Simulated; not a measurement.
# Geometry relaxation, with input and output: TiSi₈ (part 2 of 4)

The same run, continued: TiSi₈ (slab, 9 atoms in the cell); DFT PBEsol, scalar-relativistic, plane waves, PAW; cutoff 420 eV, 8×6×1 k-mesh, Gaussian smearing of 0.05 eV, collinear spins. The structure derives from an entry of the Crystallography Open Database. The run did not end well. The input holds or restrains some coordinates. It belongs to a series of runs on one base structure; here: Ti put at a top Si site.

Geometry of the input (Å; fractional positions):
```
3.8417  0.0000  0.0000
0.0000  5.4330  0.0000
0.0000  0.0000  24.7626
Si 0.5000  0.0000  0.3433
Si 0.0000  0.2500  0.3433
Si 0.0000  0.5000  0.4208
Si 0.5000  0.7500  0.4208
Si 0.5000  0.0046  0.4985
Si 0.0000  0.2454  0.4985
Si 0.0000  0.5107  0.5708
Si 0.5000  0.7393  0.5708
Ti 0.0000  0.5107  0.6806
```

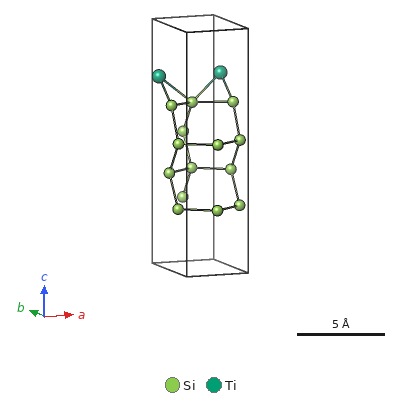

**Figure 1.** The geometry at step 11 of the log (ball-and-stick view of the cell of the calculation, with the vacuum cut short, seen slightly off an axis).

## The program's output, continued
```
SCF iter   1: F=—  HF=-7438.448346 eV  |F-HF|=—  |Δ(HF+E_count)|=         —  Δρ=7.05e-3 (↑7.05e-3 ↓3.91e-3)  dr2=1.76e-1  dr2_m=9.84e-2  M=2.023 μB ∫|m|=3.587 μB  β_m=1.00  ethr=4.04e-4  p=0.180 e·Å  D=6.29e-2 V/Å  ΔV_dip=-1.56 eV  dr2_dipole=6.13e-5  V_vac-E_F(+/−)=3.28/4.84 eV  ⟨swp⟩=1.4  Hψ=5447  notcnv=0  defer=133
efield: sawtooth ramp at fractional position 0.9919 (handed on by an earlier solve), width 0.0400; the density the first Hamiltonian is built on has a dipole p = 0.180 e·Å; the dipole correction subtracts the counter field D = 6.29e-2 V/Å, which shifts the + side's vacuum level by -1.56 eV against the − side's; the planar-averaged density in the ramp window peaks in size at 1.5e-6 e/Å³
preconditioner: auto → LDOS  [metal: Δε(μ)=0.022 eV  Ē_g=6.025 eV  σ=0.050 eV  W_gap=0.24  n_scr=50 (ndim 8)  ℏωp=9.8 eV  f_vac=0.504  D(μ)=7.34/eV (n_scr^D=30)]
spin=Collinear: LDOS preconditioning applied to the charge; magnetization (m = ρ↑ − ρ↓) channel mixes plain (no charge-response kernel on spin).
SCF iter   2: F=—  HF=-7438.527702 eV  |F-HF|=—  |Δ(HF+E_count)|=   7.94e-2  Δρ=2.56e-3 (↑2.56e-3 ↓2.16e-3)  dr2=6.05e-2  dr2_m=8.89e-4  M=2.014 μB ∫|m|=3.576 μB  β_m=0.34  ethr=4.00e-4  p=0.181 e·Å  D=6.34e-2 V/Å  ΔV_dip=-1.57 eV  dr2_dipole=1.55e-4  V_vac-E_F(+/−)=3.27/4.84 eV  ⟨swp⟩=3.1  Hψ=2532  notcnv=0  defer=136
density mixer auto → msr1: a metal under ldos (density of states about μ 1.25 of a free-electron gas's, 50 screened modes)
SCF iter   3: F=—  HF=-7438.520973 eV  |F-HF|=—  |Δ(HF+E_count)|=   6.73e-3  Δρ=1.87e-3 (↑1.23e-3 ↓1.87e-3)  dr2=1.28e-2  dr2_m=4.08e-3  M=2.018 μB ∫|m|=3.593 μB  β_m=0.62  ethr=1.37e-4  p=0.181 e·Å  D=6.34e-2 V/Å  ΔV_dip=-1.57 eV  dr2_dipole=5.03e-5  V_vac-E_F(+/−)=3.27/4.84 eV  ⟨swp⟩=2.4  Hψ=1804  notcnv=0  defer=137
SCF iter   4: F=—  HF=-7438.532884 eV  |F-HF|=—  |Δ(HF+E_count)|=   1.19e-2  Δρ=4.08e-4 (↑4.08e-4 ↓2.06e-4)  dr2=2.01e-3  dr2_m=2.21e-4  M=2.030 μB ∫|m|=3.622 μB  β_m=0.80  ethr=2.90e-5  p=0.179 e·Å  D=6.26e-2 V/Å  ΔV_dip=-1.55 eV  dr2_dipole=8.49e-4  V_vac-E_F(+/−)=3.30/4.85 eV  ⟨swp⟩=2.2  Hψ=2364  notcnv=0  defer=137
SCF iter   5: F=—  HF=-7438.533561 eV  |F-HF|=—  |Δ(HF+E_count)|=   6.77e-4  Δρ=2.41e-4 (↑2.41e-4 ↓6.97e-5)  dr2=5.55e-4  dr2_m=8.20e-5  M=2.028 μB ∫|m|=3.623 μB  β_m=0.90  ethr=4.58e-6  p=0.176 e·Å  D=6.17e-2 V/Å  ΔV_dip=-1.53 eV  dr2_dipole=2.39e-4  V_vac-E_F(+/−)=3.32/4.85 eV  ⟨swp⟩=1.7  Hψ=1397  notcnv=0  defer=137
SCF iter   6: F=—  HF=-7438.533881 eV  |F-HF|=—  |Δ(HF+E_count)|=   3.20e-4  Δρ=1.70e-4 (↑1.70e-4 ↓3.47e-5)  dr2=9.87e-5  dr2_m=3.90e-5  M=2.024 μB ∫|m|=3.620 μB  β_m=0.95  ethr=1.26e-6  p=0.173 e·Å  D=6.06e-2 V/Å  ΔV_dip=-1.50 eV  dr2_dipole=5.09e-6  V_vac-E_F(+/−)=3.35/4.85 eV  ⟨swp⟩=2.0  Hψ=2118  notcnv=0  defer=137
SCF iter   7: F=—  HF=-7438.534001 eV  |F-HF|=—  |Δ(HF+E_count)|=   1.20e-4  Δρ=1.32e-4 (↑1.32e-4 ↓2.99e-5)  dr2=1.76e-4  dr2_m=2.17e-5  M=2.021 μB ∫|m|=3.617 μB  β_m=0.98  ethr=2.24e-7  p=0.172 e·Å  D=6.02e-2 V/Å  ΔV_dip=-1.49 eV  dr2_dipole=2.39e-5  V_vac-E_F(+/−)=3.36/4.85 eV  ⟨swp⟩=2.0  Hψ=2177  notcnv=0  defer=137
SCF iter   8: F=—  HF=-7438.534163 eV  |F-HF|=—  |Δ(HF+E_count)|=   1.61e-4  Δρ=1.51e-4 (↑1.51e-4 ↓3.21e-5)  dr2=1.61e-4  dr2_m=2.59e-5  M=2.019 μB ∫|m|=3.618 μB  β_m=0.99  ethr=2.24e-7  p=0.170 e·Å  D=5.96e-2 V/Å  ΔV_dip=-1.47 eV  dr2_dipole=4.29e-6  V_vac-E_F(+/−)=3.37/4.84 eV  ⟨swp⟩=2.2  Hψ=2188  notcnv=0  defer=137
iter 9 did not close the SCF: its close was put off for a magnetic moment that had not settled (scf_convergence_deferred on its scf_iter line)
SCF iter   9: F=-7438.534209 eV  HF=-7438.534225 eV  |F-HF|=1.60e-5  |Δ(HF+E_count)|=   6.27e-5  Δρ=7.64e-5 (↑7.64e-5 ↓2.47e-5)  dr2=5.56e-5  dr2_m=7.57e-6  M=2.016 μB ∫|m|=3.615 μB  β_m=0.62  ethr=2.24e-7  p=0.171 e·Å  D=5.97e-2 V/Å  ΔV_dip=-1.48 eV  dr2_dipole=6.49e-8  V_vac-E_F(+/−)=3.37/4.85 eV  ⟨swp⟩=12.9  Hψ=7353  notcnv=0
SCF iter  10: F=—  HF=-7438.534279 eV  |F-HF|=—  |Δ(HF+E_count)|=   5.39e-5  Δρ=7.60e-5 (↑7.60e-5 ↓1.87e-5)  dr2=1.57e-4  dr2_m=5.28e-6  M=2.015 μB ∫|m|=3.615 μB  β_m=0.88  ethr=1.26e-7  p=0.171 e·Å  D=5.98e-2 V/Å  ΔV_dip=-1.48 eV  dr2_dipole=2.56e-5  V_vac-E_F(+/−)=3.36/4.84 eV  ⟨swp⟩=2.1  Hψ=2182  notcnv=0
SCF iter  11: F=-7438.534297 eV  HF=-7438.534302 eV  |F-HF|=5.28e-6  |Δ(HF+E_count)|=   2.29e-5  Δρ=3.98e-5 (↑3.98e-5 ↓8.32e-6)  dr2=1.49e-5  dr2_m=1.97e-6  M=2.013 μB ∫|m|=3.612 μB  ethr=1.26e-7  p=0.172 e·Å  D=6.01e-2 V/Å  ΔV_dip=-1.49 eV  dr2_dipole=6.06e-7  V_vac-E_F(+/−)=3.36/4.84 eV  ⟨swp⟩=6.8  Hψ=5776  notcnv=0
SCF 2 converged in 11 iterations: F = -7438.534297 eV  dr2 = 1.49e-5
relax step   2: F+E_penalty+E_count = -7438.53429696 eV  Δ(F+E_penalty+E_count) = -3.847e-1 eV  max|allowed force component| = 1.274e0 eV/Å  Δτ_max = 0.1946 Å  (11 SCF iters, dr2 threshold 1.00e-4 eV, accepted)
[... from here on the SCF iterations and repeated set-up lines of each step are left out, up to the last step ...]
SCF 3 converged in 10 iterations: F = -7438.896682 eV  dr2 = 1.98e-5
relax step   3: F+E_penalty+E_count = -7438.89668156 eV  Δ(F+E_penalty+E_count) = -3.624e-1 eV  max|allowed force component| = 9.829e-1 eV/Å  Δτ_max = 0.1942 Å  (10 SCF iters, dr2 threshold 1.00e-4 eV, accepted)
SCF 4 converged in 8 iterations: F = -7439.225533 eV  dr2 = 8.02e-5
relax step   4: F+E_penalty+E_count = -7439.22553317 eV  Δ(F+E_penalty+E_count) = -3.289e-1 eV  max|allowed force component| = 9.086e-1 eV/Å  Δτ_max = 0.1951 Å  (8 SCF iters, dr2 threshold 1.00e-4 eV, accepted)
SCF 5 converged in 9 iterations: F = -7439.504953 eV  dr2 = 2.58e-6
relax step   5: F+E_penalty+E_count = -7439.50495317 eV  Δ(F+E_penalty+E_count) = -2.794e-1 eV  max|allowed force component| = 6.350e-1 eV/Å  Δτ_max = 0.1952 Å  (9 SCF iters, dr2 threshold 1.00e-4 eV, accepted)
SCF 6 converged in 8 iterations: F = -7439.657884 eV  dr2 = 5.85e-6
relax step   6: F+E_penalty+E_count = -7439.65788423 eV  Δ(F+E_penalty+E_count) = -1.529e-1 eV  max|allowed force component| = 4.390e-1 eV/Å  Δτ_max = 0.1950 Å  (8 SCF iters, dr2 threshold 1.00e-4 eV, accepted)
SCF 7 converged in 8 iterations: F = -7439.776652 eV  dr2 = 1.08e-5
relax step   7: F+E_penalty+E_count = -7439.77665161 eV  Δ(F+E_penalty+E_count) = -1.188e-1 eV  max|allowed force component| = 3.203e-1 eV/Å  Δτ_max = 0.1932 Å  (8 SCF iters, dr2 threshold 9.21e-5 eV, accepted)
SCF 8 converged in 7 iterations: F = -7439.879556 eV  dr2 = 8.68e-6
relax step   8: F+E_penalty+E_count = -7439.87955566 eV  Δ(F+E_penalty+E_count) = -1.029e-1 eV  max|allowed force component| = 2.624e-1 eV/Å  Δτ_max = 0.1955 Å  (7 SCF iters, dr2 threshold 4.90e-5 eV, accepted)
SCF 9 converged in 7 iterations: F = -7439.961001 eV  dr2 = 6.90e-6
relax step   9: F+E_penalty+E_count = -7439.96100134 eV  Δ(F+E_penalty+E_count) = -8.145e-2 eV  max|allowed force component| = 2.531e-1 eV/Å  Δτ_max = 0.1981 Å  (7 SCF iters, dr2 threshold 3.67e-5 eV, accepted)
SCF 10 converged in 7 iterations: F = -7440.032071 eV  dr2 = 1.56e-5
relax step  10: F+E_penalty+E_count = -7440.03207089 eV  Δ(F+E_penalty+E_count) = -7.107e-2 eV  max|allowed force component| = 2.702e-1 eV/Å  Δτ_max = 0.1956 Å  (7 SCF iters, dr2 threshold 4.30e-5 eV, accepted)
SCF 11 converged in 7 iterations: F = -7440.110783 eV  dr2 = 1.76e-5
relax step  11: F+E_penalty+E_count = -7440.11078286 eV  Δ(F+E_penalty+E_count) = -7.871e-2 eV  max|allowed force component| = 3.398e-1 eV/Å  Δτ_max = 0.1962 Å  (7 SCF iters, dr2 threshold 6.79e-5 eV, accepted)
SCF 12 converged in 8 iterations: F = -7440.219565 eV  dr2 = 4.27e-6
relax step  12: F+E_penalty+E_count = -7440.21956492 eV  Δ(F+E_penalty+E_count) = -1.088e-1 eV  max|allowed force component| = 5.002e-1 eV/Å  Δτ_max = 0.1950 Å  (8 SCF iters, dr2 threshold 1.00e-4 eV, accepted)
SCF 13 converged in 8 iterations: F = -7440.361512 eV  dr2 = 1.65e-5
relax step  13: F+E_penalty+E_count = -7440.36151171 eV  Δ(F+E_penalty+E_count) = -1.419e-1 eV  max|allowed force component| = 5.814e-1 eV/Å  Δτ_max = 0.1950 Å  (8 SCF iters, dr2 threshold 1.00e-4 eV, accepted)
SCF 14 converged in 9 iterations: F = -7440.534074 eV  dr2 = 3.98e-5
relax step  14: F+E_penalty+E_count = -7440.53407389 eV  Δ(F+E_penalty+E_count) = -1.726e-1 eV  max|allowed force component| = 6.233e-1 eV/Å  Δτ_max = 0.1949 Å  (9 SCF iters, dr2 threshold 1.00e-4 eV, accepted)
SCF 15 converged in 7 iterations: F = -7440.731272 eV  dr2 = 7.76e-5
relax step  15: F+E_penalty+E_count = -7440.73127222 eV  Δ(F+E_penalty+E_count) = -1.972e-1 eV  max|allowed force component| = 7.861e-1 eV/Å  Δτ_max = 0.1950 Å  (7 SCF iters, dr2 threshold 1.00e-4 eV, accepted)
SCF 16 converged in 6 iterations: F = -7440.934494 eV  dr2 = 1.66e-5
relax step  16: F+E_penalty+E_count = -7440.93449435 eV  Δ(F+E_penalty+E_count) = -2.032e-1 eV  max|allowed force component| = 8.716e-1 eV/Å  Δτ_max = 0.1950 Å  (6 SCF iters, dr2 threshold 1.00e-4 eV, accepted)
SCF 17 converged in 7 iterations: F = -7441.169107 eV  dr2 = 4.92e-5
relax step  17: F+E_penalty+E_count = -7441.16910732 eV  Δ(F+E_penalty+E_count) = -2.346e-1 eV  max|allowed force component| = 1.128e0 eV/Å  Δτ_max = 0.1951 Å  (7 SCF iters, dr2 threshold 1.00e-4 eV, accepted)
SCF 18 converged in 10 iterations: F = -7441.432399 eV  dr2 = 3.34e-6
relax step  18: F+E_penalty+E_count = -7441.43239942 eV  Δ(F+E_penalty+E_count) = -2.633e-1 eV  max|allowed force component| = 1.435e0 eV/Å  Δτ_max = 0.1907 Å  (10 SCF iters, dr2 threshold 1.00e-4 eV, accepted)
SCF iter   1: F=—  HF=-7441.589945 eV  |F-HF|=—  |Δ(HF+E_count)|=         —  Δρ=7.33e-3 (↑7.10e-3 ↓7.33e-3)  dr2=1.37e-1  dr2_m=2.22e-1  M=0.798 μB ∫|m|=1.394 μB  β_m=1.00  ethr=3.03e-3  p=0.153 e·Å  D=5.37e-2 V/Å  ΔV_dip=-1.33 eV  dr2_dipole=9.02e-3  V_vac-E_F(+/−)=3.63/4.96 eV  ⟨swp⟩=4.3  Hψ=3900  notcnv=0  defer=65
efield: sawtooth ramp at fractional position 0.9919 (handed on by an earlier solve), width 0.0400; the density the first Hamiltonian is built on has a dipole p = 0.153 e·Å; the dipole correction subtracts the counter field D = 5.37e-2 V/Å, which shifts the + side's vacuum level by -1.33 eV against the − side's; the planar-averaged density in the ramp window peaks in size at 9.7e-7 e/Å³
preconditioner: auto → LDOS  [metal: Δε(μ)=0.009 eV  Ē_g=6.452 eV  σ=0.050 eV  W_gap=0.10  n_scr=50 (ndim 8)  ℏωp=9.8 eV  f_vac=0.579  D(μ)=4.77/eV (n_scr^D=20)]
spin=Collinear: LDOS preconditioning applied to the charge; magnetization (m = ρ↑ − ρ↓) channel mixes plain (no charge-response kernel on spin).
SCF iter   2: F=—  HF=-7441.709319 eV  |F-HF|=—  |Δ(HF+E_count)|=   1.19e-1  Δρ=1.91e-3 (↑1.91e-3 ↓1.77e-3)  dr2=3.73e-2  dr2_m=5.68e-3  M=0.750 μB ∫|m|=1.258 μB  β_m=0.34  ethr=3.12e-4  p=0.156 e·Å  D=5.46e-2 V/Å  ΔV_dip=-1.35 eV  dr2_dipole=1.22e-3  V_vac-E_F(+/−)=3.61/4.96 eV  ⟨swp⟩=2.7  Hψ=2800  notcnv=0  defer=132
density mixer auto → msr1: a metal under ldos (density of states about μ 1.18 of a free-electron gas's, 50 screened modes)
SCF iter   3: F=—  HF=-7441.702441 eV  |F-HF|=—  |Δ(HF+E_count)|=   6.88e-3  Δρ=1.13e-3 (↑9.70e-4 ↓1.13e-3)  dr2=8.89e-3  dr2_m=1.93e-3  M=0.752 μB ∫|m|=1.238 μB  β_m=0.59  ethr=8.48e-5  p=0.153 e·Å  D=5.37e-2 V/Å  ΔV_dip=-1.33 eV  dr2_dipole=8.00e-5  V_vac-E_F(+/−)=3.64/4.97 eV  ⟨swp⟩=2.6  Hψ=2280  notcnv=0  defer=132
SCF iter   4: F=—  HF=-7441.707009 eV  |F-HF|=—  |Δ(HF+E_count)|=   4.57e-3  Δρ=2.66e-4 (↑2.66e-4 ↓2.36e-4)  dr2=1.33e-3  dr2_m=1.49e-4  M=0.790 μB ∫|m|=1.283 μB  β_m=0.65  ethr=2.02e-5  p=0.143 e·Å  D=4.99e-2 V/Å  ΔV_dip=-1.24 eV  dr2_dipole=4.04e-4  V_vac-E_F(+/−)=3.75/4.99 eV  ⟨swp⟩=2.2  Hψ=2250  notcnv=0  defer=132
SCF iter   5: F=—  HF=-7441.707561 eV  |F-HF|=—  |Δ(HF+E_count)|=   5.52e-4  Δρ=1.63e-4 (↑1.63e-4 ↓1.32e-4)  dr2=5.80e-4  dr2_m=7.76e-5  M=0.795 μB ∫|m|=1.291 μB  β_m=0.83  ethr=3.02e-6  p=0.139 e·Å  D=4.88e-2 V/Å  ΔV_dip=-1.21 eV  dr2_dipole=2.61e-4  V_vac-E_F(+/−)=3.78/4.99 eV  ⟨swp⟩=1.9  Hψ=1592  notcnv=0  defer=132
SCF iter   6: F=—  HF=-7441.707822 eV  |F-HF|=—  |Δ(HF+E_count)|=   2.60e-4  Δρ=6.26e-5 (↑6.26e-5 ↓3.40e-5)  dr2=1.11e-4  dr2_m=3.67e-6  M=0.797 μB ∫|m|=1.295 μB  β_m=0.71  ethr=1.32e-6  p=0.135 e·Å  D=4.72e-2 V/Å  ΔV_dip=-1.17 eV  dr2_dipole=1.76e-5  V_vac-E_F(+/−)=3.81/4.98 eV  ⟨swp⟩=2.2  Hψ=1730  notcnv=0  defer=132
SCF iter   7: F=—  HF=-7441.707821 eV  |F-HF|=—  |Δ(HF+E_count)|=   1.09e-6  Δρ=2.34e-5 (↑2.34e-5 ↓1.12e-5)  dr2=2.09e-5  dr2_m=9.82e-7  M=0.798 μB ∫|m|=1.296 μB  β_m=0.86  ethr=2.52e-7  p=0.135 e·Å  D=4.71e-2 V/Å  ΔV_dip=-1.17 eV  dr2_dipole=4.82e-6  V_vac-E_F(+/−)=3.82/4.98 eV  ⟨swp⟩=2.5  Hψ=1968  notcnv=0  defer=132
SCF iter   8: F=-7441.707820 eV  HF=-7441.707823 eV  |F-HF|=3.93e-6  |Δ(HF+E_count)|=   2.96e-6  Δρ=1.01e-5 (↑1.01e-5 ↓5.33e-6)  dr2=4.06e-6  dr2_m=1.03e-7  M=0.799 μB ∫|m|=1.296 μB  ethr=4.75e-8  p=0.134 e·Å  D=4.71e-2 V/Å  ΔV_dip=-1.17 eV  dr2_dipole=6.83e-7  V_vac-E_F(+/−)=3.82/4.98 eV  ⟨swp⟩=13.4  Hψ=6285  notcnv=0
SCF 19 converged in 8 iterations: F = -7441.707820 eV  dr2 = 4.06e-6
relax step  19: F+E_penalty+E_count = -7441.70781954 eV  Δ(F+E_penalty+E_count) = -2.754e-1 eV  max|allowed force component| = 1.103e0 eV/Å  Δτ_max = 0.1904 Å  (8 SCF iters, dr2 threshold 1.00e-4 eV, accepted)
iter 1 solved again at ethr=3.86e-4 eV; its pass at ethr=3.10e-3 eV (dr2=1.70e-1 eV) is discarded
```

Cost: the PBEsol relaxation behind this (9 atoms in its input) was stopped at its time limit after 16 min of wall time on 2 threads of Intel Xeon Platinum 8488C (Sapphire Rapids), with a peak memory of 1.1 GiB. The command was `dft run input.yaml --threads 2 --pin off --max-ram 5120MiB --backend cpu --events-out ev --progress --plain --runs-dir out`. The host was shared, and the program was a development build.
